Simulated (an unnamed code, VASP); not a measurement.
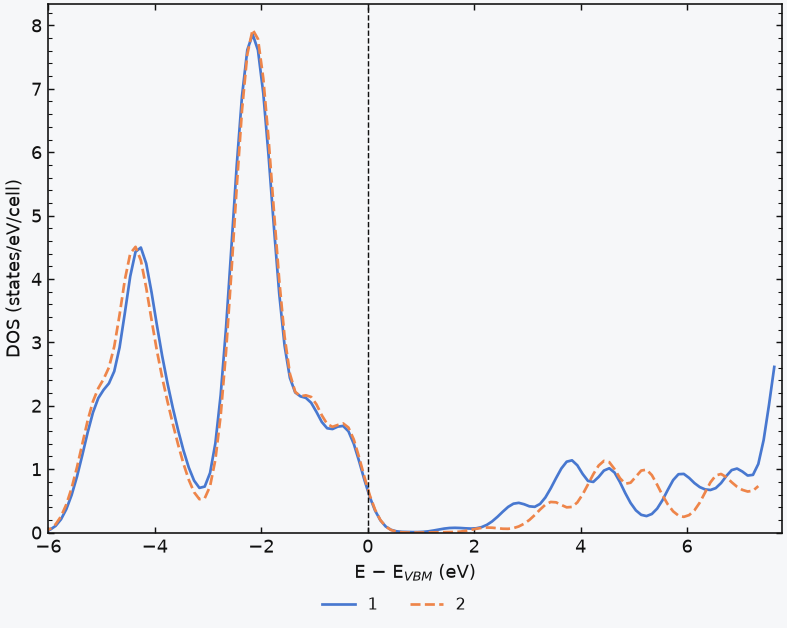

Total densities of states of rocksalt AgCl, space group Fm-3m (No. 225), 2 atoms in the primitive cell (cubic a = 5.470 Å), by two methods on the same cell. The DOS curves are built from the levels of the k mesh with Gaussians 0.55 eV wide, which also blur the band edges; ripples of that width can come from the mesh. Each is counted from its own valence-band top.

### Which curve is which? The methods: r2SCAN (VASP), PBEsol (unnamed code).

1 is PBEsol (unnamed code); 2 is r2SCAN (VASP). PBEsol (unnamed code) gives a gap of 0.72 eV and r2SCAN (VASP) gives a gap of 1.42 eV.

Settings. PBEsol (unnamed code): unnamed-code PAW, no spin polarisation, no spin-orbit coupling, 8×8×8 k mesh, 420 eV cutoff, Fermi-Dirac smearing of 0.05 eV (unnamed code). r2SCAN (VASP): VASP PAW PBE potentials, release 64 (Ag, Cl), no spin polarisation, no spin-orbit coupling, 8×8×8 k mesh, 520 eV cutoff, Gaussian smearing of 0.02 eV (VASP 6.6.1).

Gaps are the smallest over all k points computed. The two runs differ in program as well. The PAW data sets were made with another functional. LDA, GGA and most meta-GGA functionals understate gaps.

Cost of the runs:

|  | VASP | unnamed code |
| --- | --- | --- |
| wall time | not given | 3.8 s |
| run on | 1 core | 2 threads |
| processor | AMD EPYC 7R43 (Zen 3) | Intel Xeon Platinum 8259CL (Skylake/Cascade Lake) |
| launch command | `mpirun -np 1 vasp_std > vasp.out` | `dft run input.yaml --threads 2 --pin off --max-ram 5632MiB --backend cpu --events-out ev --progress --plain --runs-dir out` |

Each time is that of a single run on a shared host, so it is rough. A run may also have computed things that aren't shown. The unnamed code was a development build.
